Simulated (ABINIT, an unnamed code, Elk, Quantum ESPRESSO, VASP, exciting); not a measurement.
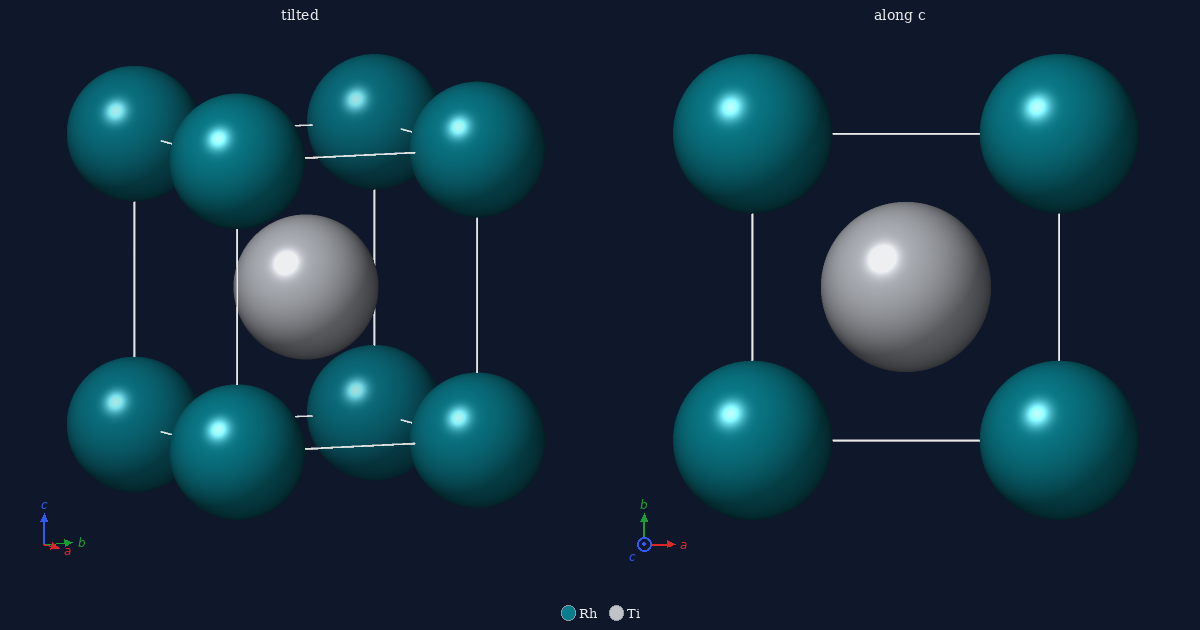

TiRh, space group P4/mmm (No. 123), a = 2.988 Å, b = 2.988 Å, c = 3.350 Å, α = 90.00°, β = 90.00°, γ = 90.00° (14.95 Å³/atom). The structure above is drawn in spheres-only style and viewed slightly off an axis and along the c axis. Atoms at the boundary of the conventional unit cell (the box) are drawn once for each face, edge or corner they touch. The cell is a structure as deposited in the Crystallography Open Database.

The cell was scaled uniformly, at fixed shape and fractional positions, in six programs or potential sets. Alike in all runs: functional PBE; k mesh 9 × 9 × 8 on the run's cell of 2 atoms; occupations fermi-dirac, width 0.05 eV; no spin polarisation; no spin-orbit coupling.

Energies from ABINIT (JTH PAW PBE v2.0):

| volume (Å³/atom) | E − E(lowest point) (meV/atom) |
| --- | --- |
| 14.057 | 40.74 |
| 14.356 | 18.58 |
| 14.656 | 5.23 |
| 14.955 | 0.00 |
| 15.254 | 2.02 |
| 15.553 | 10.53 |
| 15.852 | 24.86 |

What equilibrium volume and bulk modulus do these points give?

Answer. V0 = 15.02 Å³/atom, B0 = 190 GPa and B0′ = 4.3. V0 lies 0.4 % above the volume of the cell as given.

The same fit in all programs:

| program | V0 (Å³/atom) | B0 (GPa) | B0′ |
| --- | --- | --- | --- |
| ABINIT (JTH PAW PBE v2.0) | 15.02 | 190 | 4.3 |
| VASP (PBE potentials, release 64 Rh_pv, Ti_sv) | 15.00 | 189 | 4.4 |
| Quantum ESPRESSO (SSSP 1.3 efficiency) | 14.98 | 189 | 4.4 |
| Elk (all-electron) | ? | ? | ? |
| exciting (all-electron) | 15.01 | 190 | 4.3 |
| unnamed code (unnamed-code PAW soft_1) | 15.00 | 189 | 4.4 |

What does Elk (all-electron) give?

Answer. V0 = 15.00 Å³/atom, B0 = 189 GPa and B0′ = 4.4. The other rows span 14.98 to 15.02 Å³/atom and 189 to 190 GPa.

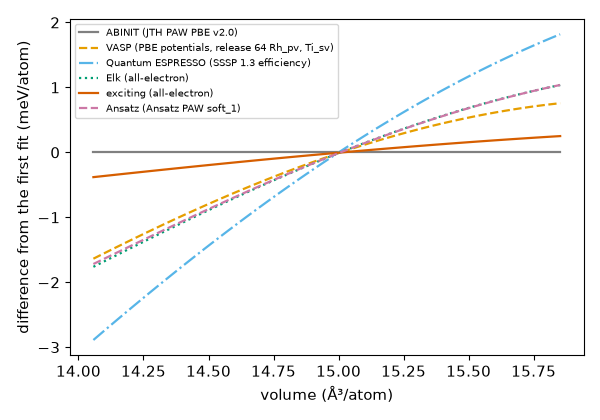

Each fitted curve, counted from its own minimum, less that of ABINIT (JTH PAW PBE v2.0). With one functional throughout, the spread comes from potentials, basis sets and numerical settings; B0′ is uncertain by a few tenths over so narrow a range.

Caveat: the cell was scaled at fixed shape and fractional positions, which overstates the stiffness of a crystal with free parameters, most of all of layers and chains.

Wall-clock times with 2 atoms in the input: PBE equation of state in the unnamed code, 13 s on one thread. The hosts were shared, and the unnamed code was a development build. The version of Quantum ESPRESSO was 7.5.
